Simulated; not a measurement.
Cell and atoms:

```
Sn O
1.0
     3.79270    0.00000    0.00000
     0.00000    3.79270    0.00000
     0.00000    0.00000    4.76661
Sn O
2 2
Direct
  0.00000 0.50000 0.24058
  0.50000 0.00000 0.75942
  0.00000 0.00000 0.00000
  0.50000 0.50000 0.00000
```

**Describe what this structure looks like.**

Formula: SnO. The symmetry is that of P4/nmm (No. 129), on a primitive tetragonal lattice. The cell has 4 atoms, namely 2 Sn, 2 O. Sn is linked to four O at 2.22 Å. Each O has four Sn in a distorted tetrahedral arrangement at 2.22 Å. The contacts within bonding distance build SnO layers parallel to (001).

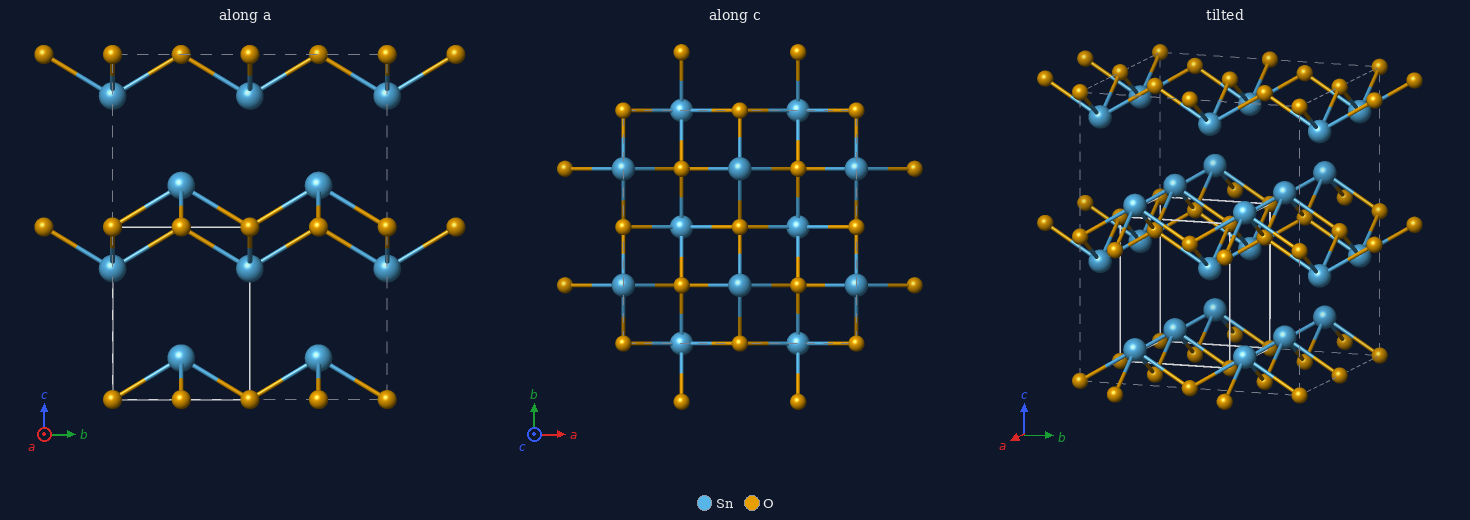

Structure drawing (ball-and-stick), viewed along the a axis, along the c axis and slightly off an axis. The picture spans 2×2×2 cells, one conventional unit cell being drawn with solid lines. A few atoms beyond the faces are included.

Origin of the cell: a structure as deposited in the Crystallography Open Database. It is drawn as it came out of a relaxation with the program, DFT, r2SCAN+rVV10, plane waves, PAW.

Timing: the r2SCAN+rVV10 relaxation behind this (8 atoms in its input) took 2.2 min on 2 threads of AMD EPYC 7R13 (Zen 3), with a peak memory of 0.97 GiB. The host was shared, so the time is rough. The program was a development build.
